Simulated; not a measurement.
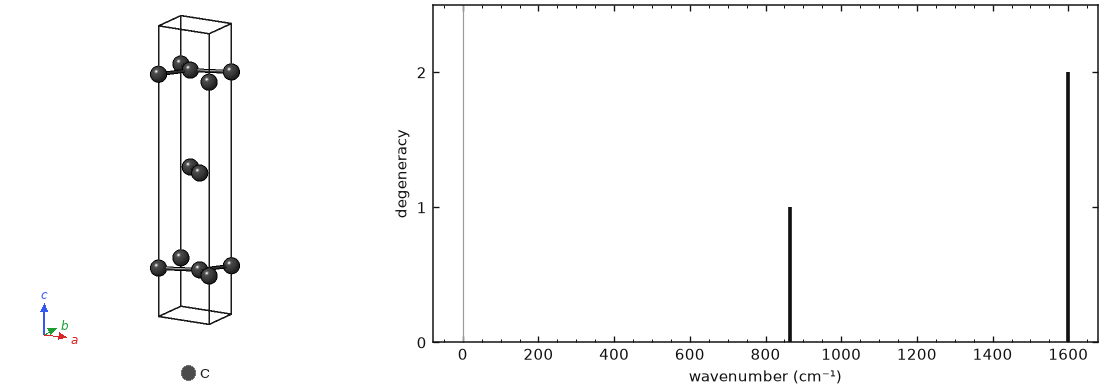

**Figure.** Zone-centre optical phonon frequencies (the three acoustic modes are left out) for C, space group R-3m (No. 166). The conventional cell is drawn beside the plot.

No frequency is imaginary, so the structure is stable to these displacements (zone-boundary modes weren't tested here). The highest mode lies at 1599.1 cm⁻¹. The optical modes lie at 864.0, 1599.1 (×2) cm⁻¹.

Method: harmonic phonon frequencies at the zone centre with atoms at rest in the given cell, without the long-range term of polar modes, the three translations left out, imaginary frequencies are negative; plane waves with PAW datasets, Γ-centred k mesh. Level: PBEsol, no spin polarisation.

wave cutoff 420 eV; k mesh 18×18×18; occupations fixed; pressure 3 GPa; phonon method linear response.

The given structure:
```xyz
2
Lattice="1.2264 0.7081 3.2169 -1.2264 0.7081 3.2169 0.0000 -1.4161 3.2169" Properties=species:S:1:pos:R:3 pbc="T T T"
C     0.0000    0.0000    1.6076
C     0.0000    0.0000    8.0432
```

Limits of the calculation: a crossing between the sampled k points may be missed; response not fully shown to be converged on the k mesh.

Timing: the PBEsol phonon run behind this took 2.8 min on one thread of Intel Xeon at 2.7 GHz, with a peak memory of 1.5 GiB. Command: `dft run input.yaml --threads 1 --pin off --max-ram 3072MiB --backend cpu --events-out ev --progress --plain --runs-dir out`. The host was shared, so the time is rough. The program was a development build.
